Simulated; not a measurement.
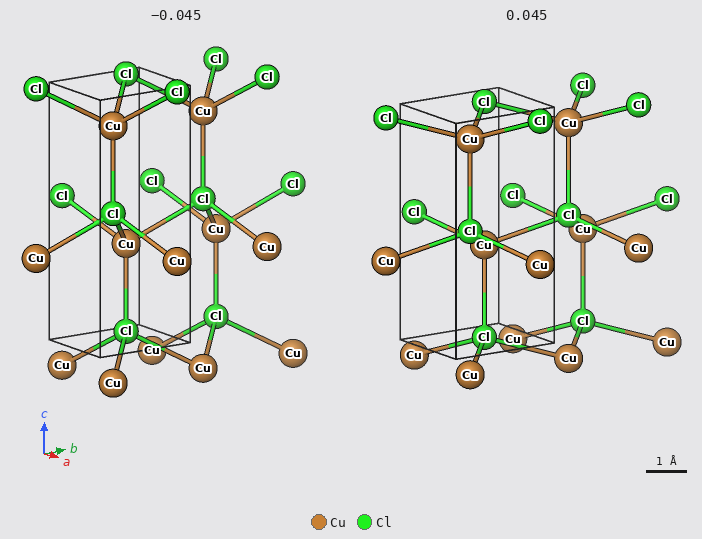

Crystalline CuCl (set up in P6_3mc), under biaxial strain in the a–b plane (c and atoms relaxed), with energies (extrapolated to zero smearing) counted from the relaxed crystal, which is the row at zero. The picture shows the first and the last member. The picture is a ball-and-stick view of the cell of the calculation, repeated 1 × 2 × 1 with one cell outlined, seen slightly off an axis.

Computed with an electronic-structure code: DFT PBE, scalar-relativistic, plane waves, PAW. Set-up: plane-wave cutoff 420 eV; k-point mesh 12 × 12 × 6; occupations gaussian; smearing width 0.02 eV; no spin polarisation; force threshold 0.008 eV/Å.

```tsv
strain	energy (meV/atom)	a (Å)	c (Å)	band gap (eV)
−0.045	14.58	3.646	6.634	0.71
−0.03	6.69	3.704	6.526	0.65
−0.015	?	?	?	?
0.0	0.00	3.818	6.324	0.56
0.015	1.82	3.875	6.233	0.53
0.03	7.47	3.933	6.153	0.50
0.045	16.95	3.990	6.078	0.47
```

Q: Estimate the missing row from the others, and compare with the calculation.

A: A parabola through three neighbouring rows (−0.045, −0.03, 0.0) gives, with Lagrange weights, (−0.3333)(14.58) + (1.0000)(6.69) + (0.3333)(0.00) = 1.83 meV/atom. The calculation gives 1.75 meV/atom (a = 3.761 Å, c = 6.419 Å). The estimate is 0.08 meV/atom too high. For the gap a parabola through the rows −0.045, −0.03, 0.0 gives 0.60 eV, and the calculation 0.60 eV (semilocal gaps, lower than measured ones as a rule). From the first member to the last: Cl–Cu 2.262 → 2.383 Å, Cl–Cu 2.355 → 2.395 Å.

The whole series:

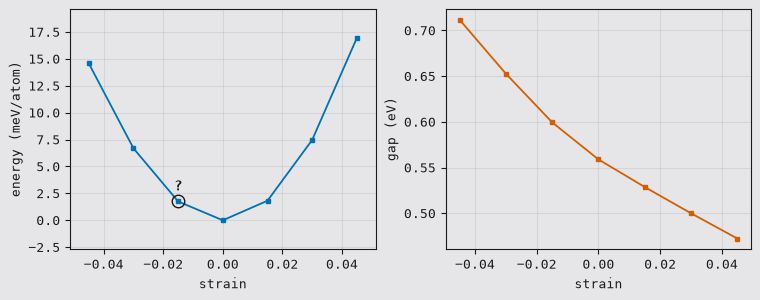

Wall-clock times with 4 atoms in the input, where recorded: PBE single point, 14 s on one thread of Arm Neoverse V2; PBE cell relaxation (6 runs), 84 s to 2.3 min each on one thread (processor not recorded). Each time covers all that its run computed. Some hosts were shared, and the program was a development build.
